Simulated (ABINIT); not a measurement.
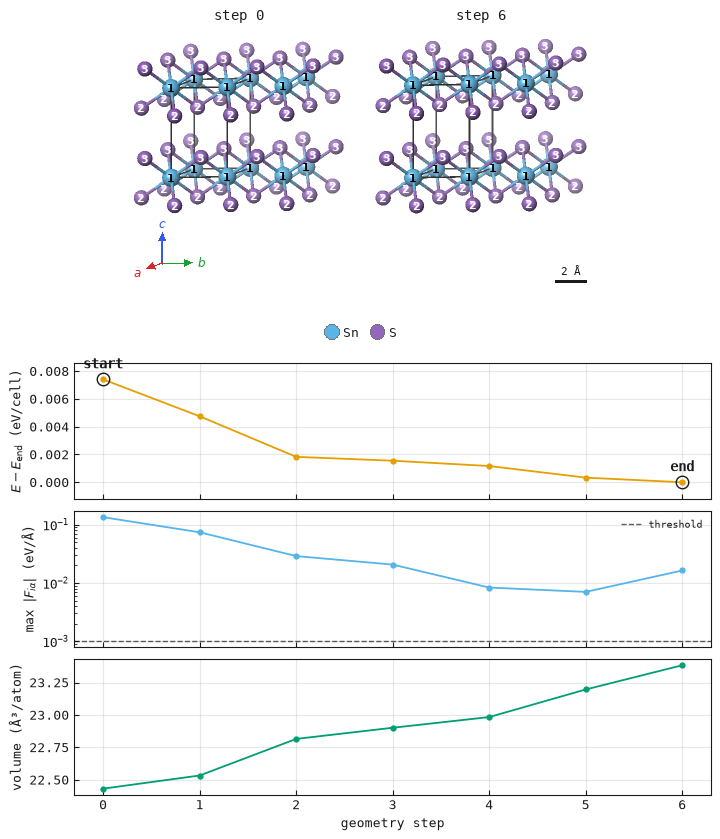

First and last geometry of a relaxation of crystalline SnS2 (set up in P-3m1), with the history of the run. Style: ball-and-stick. Shown: the cell of the calculation, repeated 1 × 2 × 1 with one cell outlined, slightly off an axis.

The run lets cell and atoms move.

Computed with Kohn-Sham DFT of a periodic cell, PBEsol, PseudoDojo NC SR PBEsol v0.4.1 standard (ABINIT).

Input
```
# Pseudopotentials
pp_dirpath "./"
pseudos "Sn.upf, S.upf"

# Structure
acell 6.8767133675 6.8767133676 11.0889128993
rprim
     1.0000000000     0.0000000000     0.0000000000
    -0.5000000000     0.8660254038     0.0000000000
     0.0000000000     0.0000000000     1.0000000000
ntypat 2
znucl 50 16
natom 3
typat 1 2 2
chkprim 0
chksymtnons 0
tolsym 1.0e-6
xred
            0.0            0.0            0.0
            2/3            1/3            3/4
            1/3            2/3            1/4

# Plane-wave basis
ecut 32.0
ecutsm 0.5

# k points
kptopt 1
ngkpt 6 6 4
nshiftk 1
shiftk 0.0 0.0 0.0

# Exchange and correlation
ixc -116133

# Bands and occupations
nband 17
occopt 3
tsmear 0.00183747

# SCF cycle
nstep 80
tolvrs 1.0e-12

# Output
iomode 3
prteig 0
prtebands 0
prtwf 0
prtden 0

# Relaxation
ionmov 22
optcell 2
ntime 50
tolmxf 2.0e-5
dilatmx 1.08
```

Launched with:
```bash
abinit run.abi > log 2>&1
```

**What do the curves and the structures tell?**

The run was cut off at its time limit before it had confirmed the relaxation, so the last structure need not be the relaxed one. The energy falls by 7.4 meV per cell of the calculation in 6 geometry steps. The largest force component goes from 0.13 to 0.016 eV/Å. The pressure goes from 1.48 to −0.09 GPa. The largest moves relative to the cell, 0.037 Å, are those of S2 and S3. S3 goes along −c. Sn stays in place. The drawn cell changes as follows: a = b 3.639 → 3.659 Å (+0.6 %), c 5.868 → 6.050 Å (+3.1 %); the volume changes by +4.2 %. Near-neighbour distances that change, for instance: Sn1–S2 2.562 → 2.577 Å. The space group stays P-3m1 (No. 164).

The PBEsol cell relaxation behind this (3 atoms in its input) was stopped at its time limit after 25 min of wall time on one thread of Intel Xeon at 2.5 GHz (Skylake/Cascade Lake). The host was shared, so the time is rough.
